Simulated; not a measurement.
## Electronic structure of SnS in real space

Input

```
crystal:
  lattice:
    - [2.0600497435, -5.7916122198, -0.0388757002]
    - [3.8903365663, 11.5012792135, 0.0617240042]
    - [-0.0160440751, 0.0497958392, 8.1540928534]
  atoms:
    - { symbol: Sn, position: [0.9008659164, 0.0704698369, 0.3731580402] }
    - { symbol: Sn, position: [0.1260195486, 0.437060334, 0.1283735588] }
    - { symbol: S, position: [0.6491093484, 0.1745859284, 0.3761705573] }
    - { symbol: S, position: [0.3483996454, 0.3160619037, 0.119911473] }
    - { symbol: Sn, position: [0.8735934234, 0.0601873144, 0.8860230538] }
    - { symbol: Sn, position: [0.1174240082, 0.4361236068, 0.6273572648] }
    - { symbol: S, position: [0.6433534563, 0.17045726, 0.8721076839] }
    - { symbol: S, position: [0.3648530281, 0.3308100919, 0.6253799971] }
    - { symbol: Sn, position: [0.8790785671, 0.5602535494, 0.3726406769] }
    - { symbol: Sn, position: [0.1288512806, 0.9432891741, 0.1234397902] }
    - { symbol: S, position: [0.6456739056, 0.6746050667, 0.3725996492] }
    - { symbol: S, position: [0.3530144147, 0.821377032, 0.1240432942] }
    - { symbol: Sn, position: [0.8651114747, 0.5534167009, 0.8774219653] }
    - { symbol: Sn, position: [0.1134153981, 0.9380269555, 0.6176635866] }
    - { symbol: S, position: [0.6475781098, 0.6756858285, 0.8691361033] }
    - { symbol: S, position: [0.3397345621, 0.8179023309, 0.6201070035] }
kpoints:
  mp_grid: { grid: [4, 2, 2] }
hamiltonian:
  xc: pbesol
scf:
  occupations: { method: fermi_dirac, width: 0.05 }
relax:
  f_tol: 0.01
  cell: {}
  max_steps: 120
output:
  write_density: true
  write_potential: true
  elf: true
  volumetric_format: npy
```

The fields are those of the relaxed geometry.

Space group Cmc2₁ (the run itself found P1); a cell that goes back to a database of computed crystals (as listed there, or changed since), not necessarily the ambient phase; started from the database structure prototype, which need not be the ambient phase; changed on purpose from its base cell (shaken).

Computed with DFT, PBEsol, plane waves, PAW.

In a PAW calculation such maps are meaningful between the atoms, not at the nuclei.

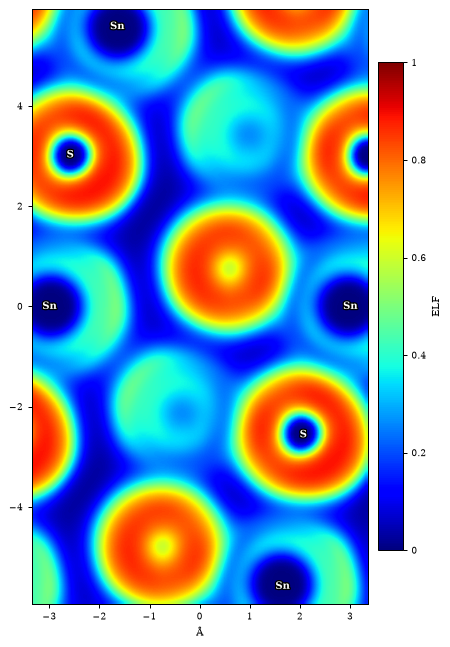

Figure 1. Electron localisation function on the (011) plane of the calculation cell.

Question: Describe what can be read from this map.

Answer: The plane passes through Sn and S nuclei. Atoms just off the plane (Sn, 0.7 Å away and S, 0.5 Å away) can leave unmarked features too. Sn–S (2.73 Å): the ELF peaks at about 0.85 in the valence shell of S, 0.8 Å from its nucleus, and drops to about 0.25 between the two atoms.

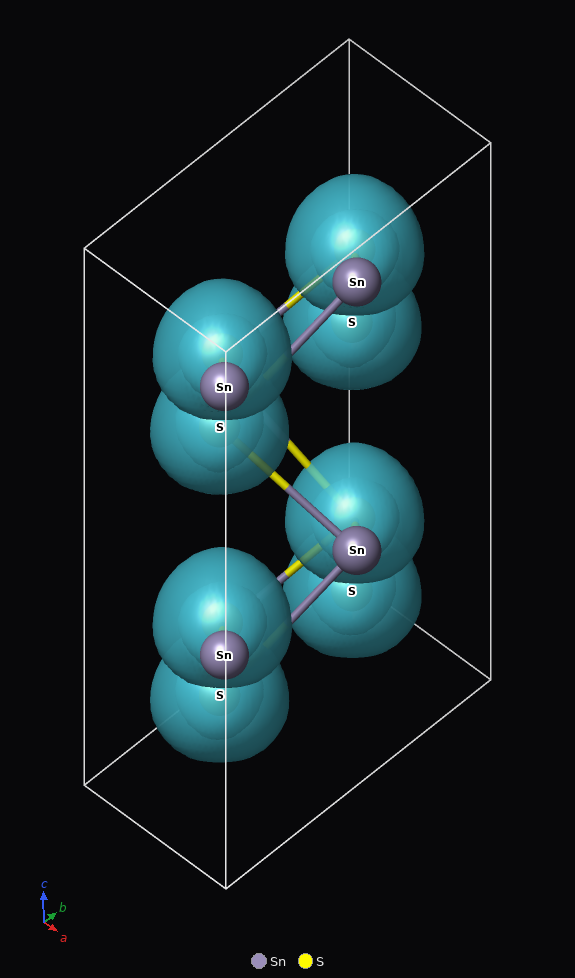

Figure 2. Isosurface of the ELF at 0.8 (cyan), seen slightly off an axis. Core shells and regions of very low density are left out. Sticks mark near contacts.

Question: Where are the electrons localised?

Answer: The ELF exceeds this value in eight regions wrapped around S (the valence shell of each), counted in one cell of 16 atoms. Any copies at cell faces, edges or corners count once.


Sn–S (2.60 Å): the ELF peaks at about 0.85 in the valence shell of S, 0.8 Å from its nucleus, and is about 0.50 at the midpoint.

Question: Metal or insulator at this level of theory?

Answer: It is gapped, with a Kohn–Sham gap of 0.52 eV at the computed k-points, an upper bound to the gap of this method.

The PBEsol relaxation behind this (16 atoms in its input) took 21 s on one NVIDIA H100 GPU, with 2 threads of AMD EPYC 7R13 (Zen 3). The host was shared with other jobs. The program was a development build.
